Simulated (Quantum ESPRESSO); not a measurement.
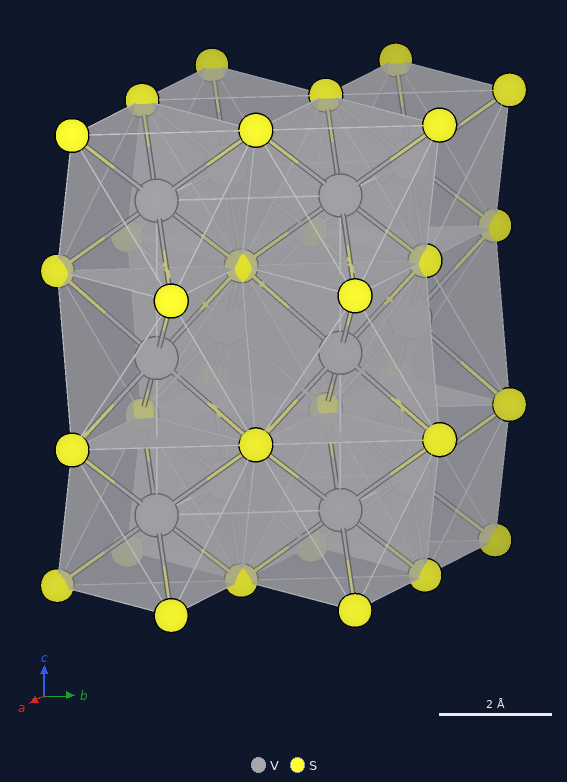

The structure (polyhedral view of the cell of the calculation, seen slightly off an axis; polyhedra are completed across the faces of the cell).

## Single-point calculation of VS (part 1 of 3)

System: VS (P6₃/mmc, 4 atoms in the cell).
Method: Kohn-Sham DFT of a periodic cell, PBE, SSSP 1.3 efficiency PBE, spin-polarised (Quantum ESPRESSO 7.5).

The structure derives from an entry of the Crystallography Open Database.

Log:
```
This program is part of the open-source Quantum ESPRESSO suite
     for quantum simulation of materials; please cite
         "P. Giannozzi et al., J. Phys.:Condens. Matter 21 395502 (2009);
         "P. Giannozzi et al., J. Phys.:Condens. Matter 29 465901 (2017);
         "P. Giannozzi et al., J. Chem. Phys. 152 154105 (2020);
          URL
     in publications or presentations arising from this work. More details at

     Message from routine setup:
     using ibrav=0 with symmetry is DISCOURAGED, use correct ibrav instead

     G-vector sticks info
     --------------------
     sticks:   dense  smooth     PW     G-vecs:    dense   smooth      PW
     Sum        1213     595    187                58633    20757    3407

     Using Slab Decomposition

     bravais-lattice index     =            0
     lattice parameter (alat)  =       6.3117  a.u.
     unit-cell volume          =     377.1582 (a.u.)^3
     number of atoms/cell      =            4
     number of atomic types    =            2
     number of electrons       =        38.00
     number of Kohn-Sham states=           30
     kinetic-energy cutoff     =      55.0000  Ry
     charge density cutoff     =     440.0000  Ry
     scf convergence threshold =      8.0E-10
     mixing beta               =       0.3000
     number of iterations used =            8  plain     mixing
     Exchange-correlation=  SLA  PW   PBX  PBC
                           (   1   4   3   4   0   0   0)

     celldm(1)=   6.311685  celldm(2)=   0.000000  celldm(3)=   0.000000
     celldm(4)=   0.000000  celldm(5)=   0.000000  celldm(6)=   0.000000

     crystal axes: (cart. coord. in units of alat)
               a(1) = (   1.000000   0.000000   0.000000 )
               a(2) = (  -0.500000   0.866025   0.000000 )
               a(3) = (   0.000000   0.000000   1.732036 )

     reciprocal axes: (cart. coord. in units 2 pi/alat)
               b(1) = (  1.000000  0.577350 -0.000000 )
               b(2) = (  0.000000  1.154701  0.000000 )
               b(3) = (  0.000000 -0.000000  0.577355 )

     PseudoPot. # 1 for V  read from file:
     v_pbe_v1.4.uspp.F.UPF
     Pseudo is Ultrasoft + core correction, Zval = 13.0
     Generated by new atomic code, or converted to UPF format
     Using radial grid of  853 points,  6 beta functions with:
                l(1) =   0
                l(2) =   0
                l(3) =   1
                l(4) =   1
                l(5) =   2
                l(6) =   2
     Q(r) pseudized with  8 coefficients,  rinner =    1.100   1.100   1.100
                                                       1.100   1.100

     PseudoPot. # 2 for S  read from file:
     s_pbe_v1.4.uspp.F.UPF
     Pseudo is Ultrasoft + core correction, Zval =  6.0
     Generated by new atomic code, or converted to UPF format
     Using radial grid of  907 points,  6 beta functions with:
                l(1) =   0
                l(2) =   0
                l(3) =   1
                l(4) =   1
                l(5) =   2
                l(6) =   2
     Q(r) pseudized with  8 coefficients,  rinner =    1.300   1.300   1.300
                                                       1.300   1.300

     atomic species   valence    mass     pseudopotential
     V                13.00    50.94150     V ( 1.00)
     S                 6.00    32.06000     S ( 1.00)

     Starting magnetic structure
     atomic species   magnetization
     V               0.269
     S               0.000

     24 Sym. Ops., with inversion, found (12 have fractional translation)

   Cartesian axes

     site n.     atom                  positions (alat units)
         1        V      tau(   1) = (   0.0000000   0.0000000   0.8660180  )
         2        V      tau(   2) = (   0.0000000   0.0000000   0.0000000  )
         3        S      tau(   3) = (   0.5000000   0.2886751   1.2990269  )
         4        S      tau(   4) = (  -0.0000000   0.5773503   0.4330090  )

     number of k points=    36  Fermi-Dirac smearing, width (Ry)=  0.0037
                       cart. coord. in units 2pi/alat
        k(    1) = (   0.0000000   0.0000000   0.0000000), wk =   0.0024691
        k(    2) = (   0.0000000   0.0000000   0.1154710), wk =   0.0049383
        k(    3) = (   0.0000000   0.0000000   0.2309421), wk =   0.0049383
        k(    4) = (   0.0000000   0.1283001   0.0000000), wk =   0.0148148
        k(    5) = (   0.0000000   0.1283001   0.1154710), wk =   0.0296296
        k(    6) = (   0.0000000   0.1283001   0.2309421), wk =   0.0296296
        k(    7) = (   0.0000000   0.2566001   0.0000000), wk =   0.0148148
        k(    8) = (   0.0000000   0.2566001   0.1154710), wk =   0.0296296
        k(    9) = (   0.0000000   0.2566001   0.2309421), wk =   0.0296296
        k(   10) = (   0.0000000   0.3849002   0.0000000), wk =   0.0148148
        k(   11) = (   0.0000000   0.3849002   0.1154710), wk =   0.0296296
        k(   12) = (   0.0000000   0.3849002   0.2309421), wk =   0.0296296
        k(   13) = (   0.0000000   0.5132002   0.0000000), wk =   0.0148148
        k(   14) = (   0.0000000   0.5132002   0.1154710), wk =   0.0296296
        k(   15) = (   0.0000000   0.5132002   0.2309421), wk =   0.0296296
        k(   16) = (   0.1111111   0.1924501   0.0000000), wk =   0.0148148
        k(   17) = (   0.1111111   0.1924501   0.1154710), wk =   0.0296296
        k(   18) = (   0.1111111   0.1924501   0.2309421), wk =   0.0296296
        k(   19) = (   0.1111111   0.3207501   0.0000000), wk =   0.0296296
        k(   20) = (   0.1111111   0.3207501   0.1154710), wk =   0.0592593
        k(   21) = (   0.1111111   0.3207501   0.2309421), wk =   0.0592593
        k(   22) = (   0.1111111   0.4490502   0.0000000), wk =   0.0296296
        k(   23) = (   0.1111111   0.4490502   0.1154710), wk =   0.0592593
        k(   24) = (   0.1111111   0.4490502   0.2309421), wk =   0.0592593
        k(   25) = (   0.1111111   0.5773503   0.0000000), wk =   0.0148148
        k(   26) = (   0.1111111   0.5773503   0.1154710), wk =   0.0296296
        k(   27) = (   0.1111111   0.5773503   0.2309421), wk =   0.0296296
        k(   28) = (   0.2222222   0.3849002   0.0000000), wk =   0.0148148
        k(   29) = (   0.2222222   0.3849002   0.1154710), wk =   0.0296296
        k(   30) = (   0.2222222   0.3849002   0.2309421), wk =   0.0296296
        k(   31) = (   0.2222222   0.5132002   0.0000000), wk =   0.0296296
        k(   32) = (   0.2222222   0.5132002   0.1154710), wk =   0.0592593
        k(   33) = (   0.2222222   0.5132002   0.2309421), wk =   0.0592593
        k(   34) = (   0.3333333   0.5773503   0.0000000), wk =   0.0049383
        k(   35) = (   0.3333333   0.5773503   0.1154710), wk =   0.0098765
        k(   36) = (   0.3333333   0.5773503   0.2309421), wk =   0.0098765

     Dense  grid:    58633 G-vectors     FFT dimensions: (  45,  45,  80)

     Smooth grid:    20757 G-vectors     FFT dimensions: (  30,  30,  54)

     Check: negative core charge=   -0.000005
     Generating pointlists ...
     new r_m :   0.2977 (alat units)  1.8790 (a.u.) for type    1
     new r_m :   0.2977 (alat units)  1.8790 (a.u.) for type    2

     Initial potential from superposition of free atoms

     starting charge      37.9975, renormalised to      38.0000

     negative rho (up, down):  6.554E-04 3.749E-04
     Starting wfcs are   28 randomized atomic wfcs +    2 random wfcs

     Self-consistent Calculation

     iteration #  1     ecut=    55.00 Ry     beta= 0.30
     Davidson diagonalization with overlap
     ethr =  1.00E-02,  avg # of iterations =  4.8

     Threshold (ethr) on eigenvalues was too large:
     Diagonalizing with lowered threshold

     Davidson diagonalization with overlap
     ethr =  3.21E-04,  avg # of iterations =  2.5

     negative rho (up, down):  4.436E-04 7.426E-04

     total energy              =    -338.49950616 Ry
     estimated scf accuracy    <       0.12139090 Ry

     total magnetization       =     4.69 Bohr mag/cell
     absolute magnetization    =     4.91 Bohr mag/cell

     iteration #  2     ecut=    55.00 Ry     beta= 0.30
     Davidson diagonalization with overlap
     ethr =  3.19E-04,  avg # of iterations =  1.4

     negative rho (up, down):  2.549E-04 2.287E-03

     total energy              =    -338.53599664 Ry
     estimated scf accuracy    <       0.07006747 Ry

     total magnetization       =     4.39 Bohr mag/cell
     absolute magnetization    =     4.57 Bohr mag/cell

     iteration #  3     ecut=    55.00 Ry     beta= 0.30
     Davidson diagonalization with overlap
     ethr =  1.84E-04,  avg # of iterations =  1.8

     negative rho (up, down):  3.391E-05 4.026E-03

     total energy              =    -338.56028390 Ry
     estimated scf accuracy    <       0.02657275 Ry

     total magnetization       =     4.04 Bohr mag/cell
     absolute magnetization    =     4.23 Bohr mag/cell

     iteration #  4     ecut=    55.00 Ry     beta= 0.30
     Davidson diagonalization with overlap
     ethr =  6.99E-05,  avg # of iterations =  3.4

     negative rho (up, down):  8.099E-05 3.752E-03

     total energy              =    -338.57193118 Ry
     estimated scf accuracy    <       0.00635737 Ry

     total magnetization       =     3.30 Bohr mag/cell
     absolute magnetization    =     3.50 Bohr mag/cell

     iteration #  5     ecut=    55.00 Ry     beta= 0.30
     Davidson diagonalization with overlap
     ethr =  1.67E-05,  avg # of iterations =  5.0

     negative rho (up, down):  2.135E-04 2.667E-03

     total energy              =    -338.57755869 Ry
     estimated scf accuracy    <       0.00165283 Ry

     total magnetization       =     2.80 Bohr mag/cell
     absolute magnetization    =     2.96 Bohr mag/cell

     iteration #  6     ecut=    55.00 Ry     beta= 0.30
     Davidson diagonalization with overlap
     ethr =  4.35E-06,  avg # of iterations =  3.5

     negative rho (up, down):  2.338E-04 2.509E-03

     total energy              =    -338.57971304 Ry
     estimated scf accuracy    <       0.00180764 Ry

     total magnetization       =     2.43 Bohr mag/cell
     absolute magnetization    =     2.57 Bohr mag/cell

     iteration #  7     ecut=    55.00 Ry     beta= 0.30
     Davidson diagonalization with overlap
     ethr =  4.35E-06,  avg # of iterations =  1.4

     negative rho (up, down):  2.200E-04 2.634E-03

     total energy              =    -338.57889712 Ry
     estimated scf accuracy    <       0.00156904 Ry

     total magnetization       =     2.30 Bohr mag/cell
     absolute magnetization    =     2.43 Bohr mag/cell

     iteration #  8     ecut=    55.00 Ry     beta= 0.30
     Davidson diagonalization with overlap
     ethr =  4.13E-06,  avg # of iterations =  1.0

     negative rho (up, down):  2.349E-04 2.515E-03

     total energy              =    -338.57970322 Ry
     estimated scf accuracy    <       0.00133791 Ry

     total magnetization       =     2.42 Bohr mag/cell
     absolute magnetization    =     2.55 Bohr mag/cell

     iteration #  9     ecut=    55.00 Ry     beta= 0.30
     Davidson diagonalization with overlap
     ethr =  3.52E-06,  avg # of iterations =  1.0

     negative rho (up, down):  4.520E-04 7.249E-04

     total energy              =    -338.56551123 Ry
     estimated scf accuracy    <       0.00128067 Ry

     total magnetization       =     2.31 Bohr mag/cell
     absolute magnetization    =     2.44 Bohr mag/cell

     iteration # 10     ecut=    55.00 Ry     beta= 0.30
     Davidson diagonalization with overlap
     ethr =  3.37E-06,  avg # of iterations =  4.4

     negative rho (up, down):  4.467E-04 7.784E-04

     total energy              =    -338.58924851 Ry
     estimated scf accuracy    <       0.00073089 Ry

     total magnetization       =     0.90 Bohr mag/cell
     absolute magnetization    =     0.95 Bohr mag/cell

     iteration # 11     ecut=    55.00 Ry     beta= 0.30
     Davidson diagonalization with overlap
     ethr =  1.92E-06,  avg # of iterations =  1.6

     negative rho (up, down):  4.985E-04 6.480E-04

     total energy              =    -338.58817664 Ry
     estimated scf accuracy    <       0.00113460 Ry

     total magnetization       =     0.92 Bohr mag/cell
     absolute magnetization    =     0.98 Bohr mag/cell

     iteration # 12     ecut=    55.00 Ry     beta= 0.30
     Davidson diagonalization with overlap
     ethr =  1.92E-06,  avg # of iterations =  2.6

     negative rho (up, down):  6.389E-04 5.135E-04

     total energy              =    -338.57853095 Ry
     estimated scf accuracy    <       0.00057897 Ry

     total magnetization       =     0.50 Bohr mag/cell
     absolute magnetization    =     0.53 Bohr mag/cell

     iteration # 13     ecut=    55.00 Ry     beta= 0.30
     Davidson diagonalization with overlap
     ethr =  1.52E-06,  avg # of iterations =  4.9

     negative rho (up, down):  6.141E-04 5.342E-04

     total energy              =    -338.59010066 Ry
     estimated scf accuracy    <       0.00165233 Ry

     total magnetization       =    -0.56 Bohr mag/cell
     absolute magnetization    =     0.57 Bohr mag/cell

     iteration # 14     ecut=    55.00 Ry     beta= 0.30
     Davidson diagonalization with overlap
     ethr =  1.52E-06,  avg # of iterations =  1.5

     negative rho (up, down):  6.491E-04 5.028E-04

     total energy              =    -338.58940757 Ry
     estimated scf accuracy    <       0.00086582 Ry

     total magnetization       =    -0.37 Bohr mag/cell
     absolute magnetization    =     0.39 Bohr mag/cell

     iteration # 15     ecut=    55.00 Ry     beta= 0.30
     Davidson diagonalization with overlap
     ethr =  1.52E-06,  avg # of iterations =  1.8

     negative rho (up, down):  6.060E-04 5.427E-04

     total energy              =    -338.58917337 Ry
     estimated scf accuracy    <       0.00171970 Ry

     total magnetization       =    -0.65 Bohr mag/cell
     absolute magnetization    =     0.67 Bohr mag/cell

     iteration # 16     ecut=    55.00 Ry     beta= 0.30
     Davidson diagonalization with overlap
     ethr =  1.52E-06,  avg # of iterations =  2.1

     negative rho (up, down):  5.630E-04 5.819E-04

     total energy              =    -338.58945111 Ry
     estimated scf accuracy    <       0.00064507 Ry

     total magnetization       =    -0.29 Bohr mag/cell
     absolute magnetization    =     0.30 Bohr mag/cell

     iteration # 17     ecut=    55.00 Ry     beta= 0.30
     Davidson diagonalization with overlap
     ethr =  1.52E-06,  avg # of iterations =  2.4

     negative rho (up, down):  5.541E-04 5.890E-04

     total energy              =    -338.59058838 Ry
     estimated scf accuracy    <       0.00017521 Ry

     total magnetization       =     0.05 Bohr mag/cell
     absolute magnetization    =     0.06 Bohr mag/cell

     iteration # 18     ecut=    55.00 Ry     beta= 0.30
     Davidson diagonalization with overlap
     ethr =  4.61E-07,  avg # of iterations =  1.8

     negative rho (up, down):  5.556E-04 5.873E-04

     total energy              =    -338.59064685 Ry
     estimated scf accuracy    <       0.00004759 Ry

     total magnetization       =     0.12 Bohr mag/cell
     absolute magnetization    =     0.12 Bohr mag/cell

     iteration # 19     ecut=    55.00 Ry     beta= 0.30
     Davidson diagonalization with overlap
     ethr =  1.25E-07,  avg # of iterations =  1.1

     negative rho (up, down):  5.558E-04 5.872E-04

     total energy              =    -338.59065069 Ry
     estimated scf accuracy    <       0.00003900 Ry

     total magnetization       =     0.10 Bohr mag/cell
     absolute magnetization    =     0.11 Bohr mag/cell

     iteration # 20     ecut=    55.00 Ry     beta= 0.30
     Davidson diagonalization with overlap
     ethr =  1.03E-07,  avg # of iterations =  1.0

     negative rho (up, down):  5.671E-04 5.738E-04

     total energy              =    -338.59058633 Ry
     estimated scf accuracy    <       0.00004436 Ry

     total magnetization       =     0.10 Bohr mag/cell
     absolute magnetization    =     0.11 Bohr mag/cell

     iteration # 21     ecut=    55.00 Ry     beta= 0.30
     Davidson diagonalization with overlap
     ethr =  1.03E-07,  avg # of iterations =  1.9

     negative rho (up, down):  5.683E-04 5.724E-04
```

Cost: the PBE single point behind this (4 atoms in its input) needed 5.4 min of wall time on one thread of Arm Neoverse V1. Launch command: `OMP_NUM_THREADS=1 pw.x -in pw.in > pw.out`. The host was shared with other jobs, which can slow a run.
